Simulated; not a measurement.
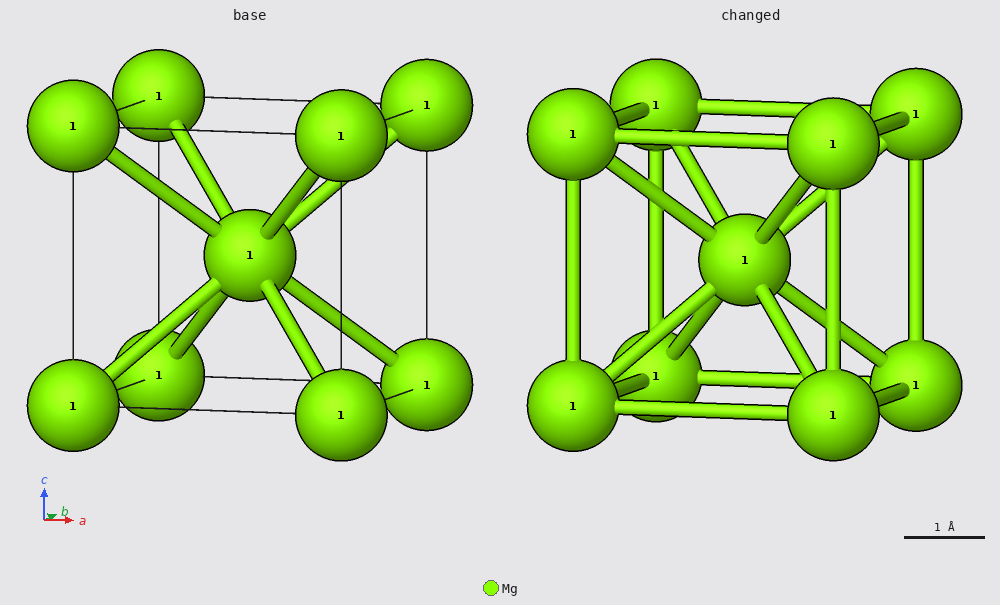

Left: a symmetric starting cell of Mg. Right: the same structure after one change, at the same scale. Style: ball-and-stick. Shown: the conventional cell (2 times the calculation's cell), slightly off an axis. Lengths and directions refer to the drawn axes.

Method: DFT PBE, scalar-relativistic, plane waves, PAW. (plane-wave cutoff 420 eV; k-point mesh 16 × 16 × 16; occupations gaussian; smearing width 0.1 eV; no spin polarisation)

Which change leads from the left to the right?

All lengths are scaled by −3.0 % (volume −8.8 %), the atoms keeping their fractional coordinates. No relaxation follows. The starting cell wasn't computed here and needn't be at equilibrium, so pressure and forces aren't due to the change alone.

How do the computed properties respond?

The pressure is 5.4 GPa (not all of it need come from the change, since the unchanged cell can be under pressure at this level too). All forces vanish by symmetry. Among the bonded contacts that change: Mg–Mg 3.546 → 3.439 Å, Mg–Mg 3.071 → 2.978 Å. The space group stays Im-3m (No. 229).

Timing: the PBE single point behind this took 1.8 s of wall time on one thread (processor not recorded). Launch command: `dft run input.yaml --threads 1 --pin off --max-ram 1331MiB --backend cpu --events-out ev --progress --plain --runs-dir out`. The program was a development build.
